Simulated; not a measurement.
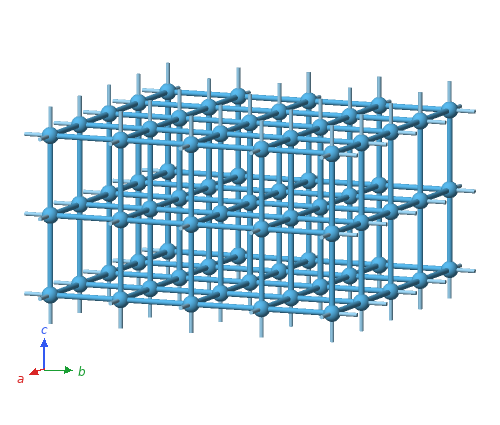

A cut-out of a periodic net derived from a crystal structure. Nodes are coloured by topological kind. Edges to nodes outside the piece are drawn as stubs.

Question: Classify the net: periodicity, connectivity, name.

Answer: A uninodal 6-connected, three-periodic net. It is the pcu net, known from NaCl, ReO3 and the B-X framework of perovskite.

Question: Give point symbol and coordination sequence.

Answer: 4^12.6^3, sequence 6, 18, 38, 66, 102, 146.

Origin of the net. System TaO2F (space group P4/mmm, No. 123); source of the atomic positions: the geometry relaxed with DFT, PBE, plane waves, PAW. Bonds are taken as F–Ta below 2.3 Å and O–Ta below 2.2 Å; no other contact counts. Simplification: prune 0- and 1-connected atoms, fold 2-connected ones into links. Ta is a 6-connected node. O and F become part of the edges.

The PBE relaxation behind this (4 atoms in its input) took 2.9 s of wall time on 2 threads of Intel Xeon 6975P-C (Granite Rapids). The host was shared, and the program was a development build.
